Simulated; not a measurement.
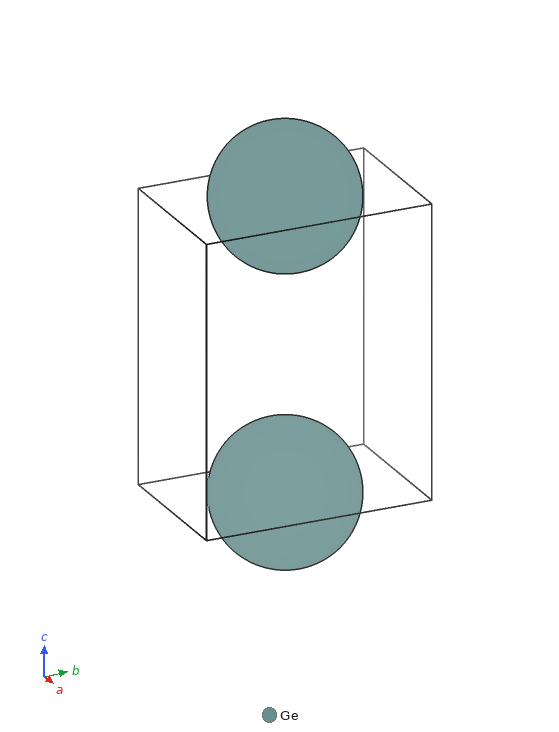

Structure drawing (spheres-only), viewed slightly off an axis. The wireframe shows the simulation cell.

This input was run:
```yaml
crystal:
  lattice:
    - [1.3826056149, -2.5195012412, 0.0]
    - [1.3826056149, 2.5195012412, 0.0]
    - [0.0, 0.0, 2.7220096156]
  atoms:
    - { symbol: Ge, position: [0.5, 0.5, 0.0] }
basis:
  ecutwfc: 420
kpoints:
  mp_grid: { grid: [24, 24, 22] }
hamiltonian:
  xc: pbesol
scf:
  occupations: { method: gaussian, width: 0.15 }
output:
  forces: true
  stress: true
  eigenvalues: true
```
Run as:
```sh
dft run input.yaml --threads 2 --pin off --max-ram 5120MiB --backend cpu --events-out ev --progress --plain --runs-dir out
```

Run with DFT PBEsol, scalar-relativistic, plane waves, PAW and these settings: a 420 eV plane-wave basis, a 24×24×22 k-point mesh, Gaussian smearing of 0.15 eV, no spin polarisation.

**What does the calculation say: metal or gapped?**

A metal: bands cross the Fermi level.

**What pressure does the calculation give for this cell?**

The computed pressure is -1.9 GPa (stretched: it would shrink). The stress isn't hydrostatic: its largest component is 5.2 GPa in size.

The structure was taken from a structure listed in the Materials Project. The cell was then strained or its atoms displaced on purpose. An electronic-structure calculation with the program was run on it.

Run time: the PBEsol single point behind this took 17 s on 2 threads of Arm Neoverse N1, with a peak memory of 0.65 GiB. The host was shared, and the program was a development build.
